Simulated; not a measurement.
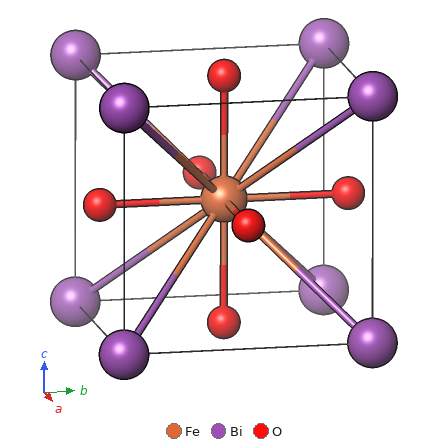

System: FeBiO₃, space group R-3m (No. 166). The picture shows the cell.

Starting cell:
```xyz
5
Lattice="2.7847 1.6078 2.2976 -2.7847 1.6078 2.2976 0.0000 -3.2155 2.2976" Properties=species:S:1:pos:R:3 pbc="T T T"
Fe    0.0000    0.0000    3.4463
Bi    0.0000    0.0000    0.0000
O    -1.3924   -0.8039    2.2976
O     1.3924   -0.8039    2.2976
O     0.0000    1.6078    2.2976
```

Method: several magnetic starts of one crystal ranked with cell and atoms relaxed in each order, signs over the magnetic atoms (u up, d down), a propagation vector with a half doubling the cell with reversed moments; plane-wave DFT of a periodic cell. Level: PBE.

- cell charge: 0 e
- exact exchange fraction: 0
- potentials: PAW default
- wave cutoff: 420 eV
- k mesh: 12x12x12
- k shift: none
- occupation rule: Gaussian
- occupation width: 0.1 eV

The k mesh is that of the cell as given; doubled cells use half as many points along the doubled vectors; key: 1 = non-magnetic; 2 = ferromagnetic; 3 = antiferromagnetic doubled q=(1/2 1/2 1/2).

Describe the result: the energy above the lowest of each magnetic start.

Among these starts the lowest is no. 2; the next, no. 3, is 38 meV/atom higher.

```tsv
magnetic start	energy above the lowest (meV/atom)	largest site moment (μB)	final order
no. 1	105	0.000	non-magnetic
no. 2	0	2.544	ferromagnetic
no. 3	38	3.508	antiferromagnetic
```

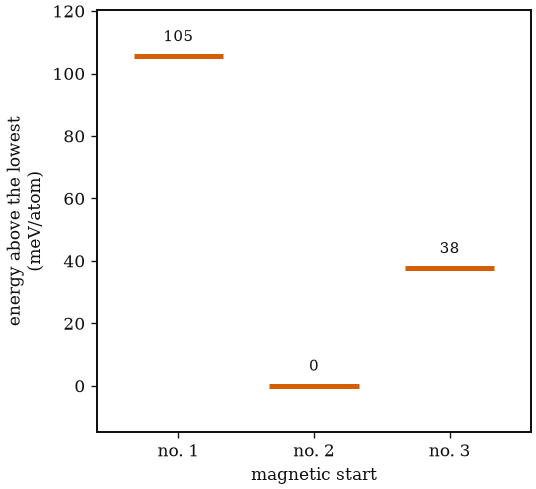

Timing: 3 timed runs behind this (PBE cell relaxation; inputs of 5 to 10 atoms) took 61 s to 2.5 min of wall time each, on one thread of Intel Xeon 6975P-C (Granite Rapids). Launch command: `dft run input.yaml --threads 1 --pin off --max-ram 2560MiB --backend cpu --events-out ev --progress --plain --runs-dir out`. The hosts were shared, and the program was a development build.
